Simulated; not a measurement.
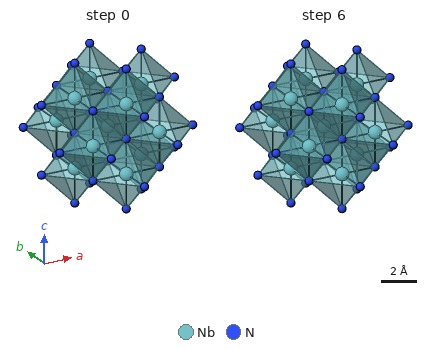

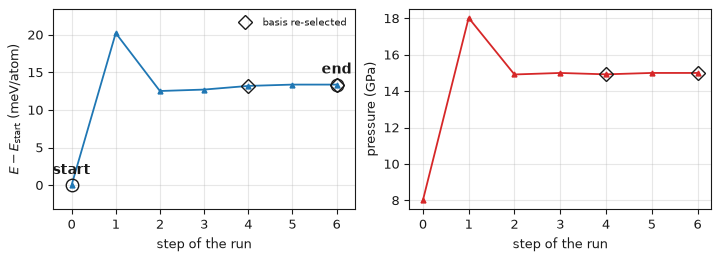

First and last geometry of a relaxation of crystalline NbN (set up in Fm-3m), with the history of the run. Style: polyhedral. Shown: the conventional cell (4 times the calculation's cell), from a free direction. Lengths and directions refer to the drawn axes.

Case: relaxed at 15 GPa.

Computed with DFT PBEsol, scalar-relativistic, plane waves, PAW. Settings: plane-wave cutoff 420 eV; k-point mesh 16 × 16 × 16; occupations fermi dirac; smearing width 0.15 eV; target pressure 15 GPa; no spin polarisation; cell and atoms relaxed; force threshold 0.001 eV/Å; at most 60 steps.

Did the run converge, and what did it change?

It converged. Over 4 accepted moves (6 points after the start) the energy rises by 13.4 meV per atom. With the target pressure of 15 GPa, the enthalpy E + pV changes by −4.1 meV per atom. All forces vanish by symmetry, so only the cell relaxes. Pressure: 8.00 GPa at the start and 15.00 GPa at the end. At 2 points the geometry stayed and the basis and grid were re-selected for the new cell (energy shift of 0.5 meV per atom at most each time). The atoms keep their places relative to the cell (all moves are under 0.005 Å). The volume changes by −1.8 %, with a = b = c 4.348 → 4.322 Å (−0.6 %). Near-neighbour distances that change, for instance: Nb–Nb 3.075 → 3.056 Å, N–Nb 2.174 → 2.161 Å. The space group stays Fm-3m (No. 225).

Run time: the PBEsol cell relaxation behind this (2 atoms in its input) took 24 s on one thread of AMD EPYC 7R43 (Zen 3), with a peak memory of 0.38 GiB. Command: `dft run input.yaml --threads 1 --pin off --max-ram 3072MiB --backend cpu --events-out ev --progress --plain --runs-dir out`. The host was shared with other jobs. The program was a development build.
